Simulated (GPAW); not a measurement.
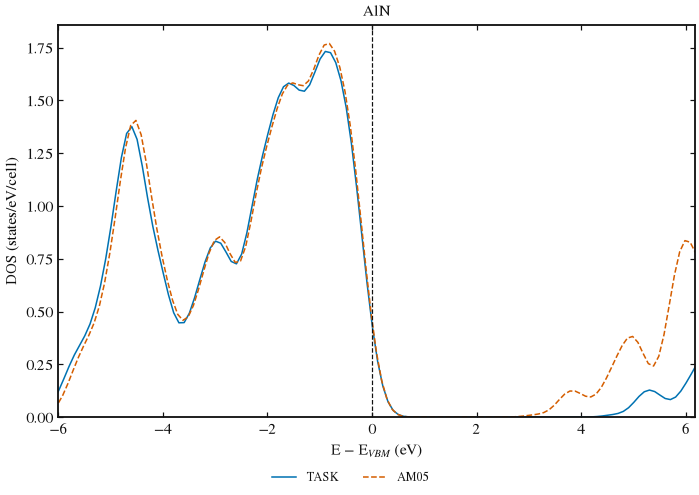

Total densities of states of zincblende AlN, space group F-43m (No. 216), 2 atoms in the primitive cell (cubic a = 4.368 Å), by two methods on the same cell. The DOS curves are built from the levels of the k mesh with Gaussians 0.55 eV wide, which also blur the band edges; ripples of that width can come from the mesh. Each is counted from its own valence-band top.

**How do the methods compare?**

TASK gives a gap of 4.64 eV and AM05 gives a gap of 3.18 eV.

Settings. TASK: GPAW PAW data sets (gpaw-data 1.2.1), no spin polarisation, no spin-orbit coupling, 10×10×10 k mesh, 800 eV cutoff, Fermi-Dirac smearing of 0.05 eV (GPAW 26.7.0). AM05: PAW data sets generated in the run's folder for this functional, no spin polarisation, no spin-orbit coupling, 10×10×10 k mesh, 800 eV cutoff, Fermi-Dirac smearing of 0.05 eV (GPAW 26.7.0).

Gaps are the smallest over all k points computed. The cell is at 2 GPa in AM05 and 11 GPa in TASK. The usual form of AlN is wurtzite. LDA, GGA and most meta-GGA functionals understate gaps. TASK: the PAW data sets were made with another functional.

Wall times with 2 atoms in the input: AM05 band structure, 34 s on one thread of Arm Neoverse V1; TASK band structure, 82 s on one thread of Intel Xeon Platinum 8488C (Sapphire Rapids). Each time covers all that its run computed. The hosts were shared with other jobs, which can slow a run.
